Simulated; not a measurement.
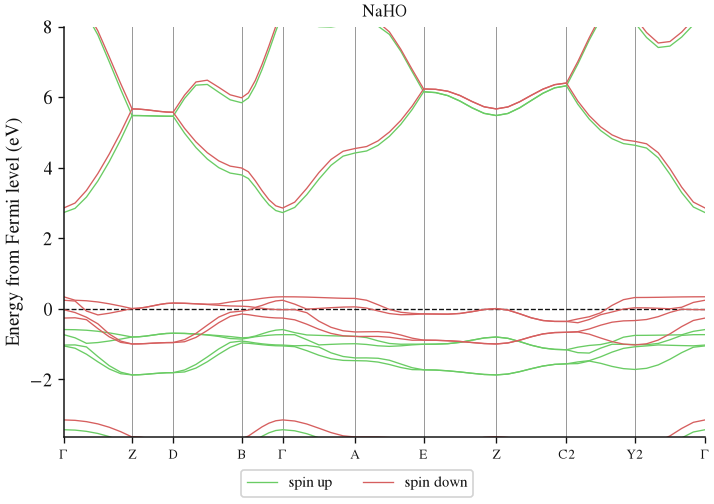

Band structure. Energies are counted from the Fermi level. The path runs straight from each named point to the next. The path has few k points, so lines between them are rough.

The material is NaHO, space group P2_1/m, 6 atoms in the cell, a database entry, rescaled, cell charge +1 e.

Level of theory: DFT with PBE, PAW plane waves, spin-polarised, 6×5×3 k mesh.

Metal or insulator? Look at both spins.

A half-metal: spin-down bands cross the Fermi level, while the spin-up bands leave a gap of 3.31 eV along the path around it. The cell's moment is 1.0 μB, a whole number as a half-metal requires.

The atoms aren't at rest in this cell (largest force 4.5 eV/Å), so the relaxed material can differ. The cell carries a charge of +1 e on a uniform background.

Run time: the run behind this (6 atoms in its input) took 59 s on one thread (processor not recorded). The program was a development build.
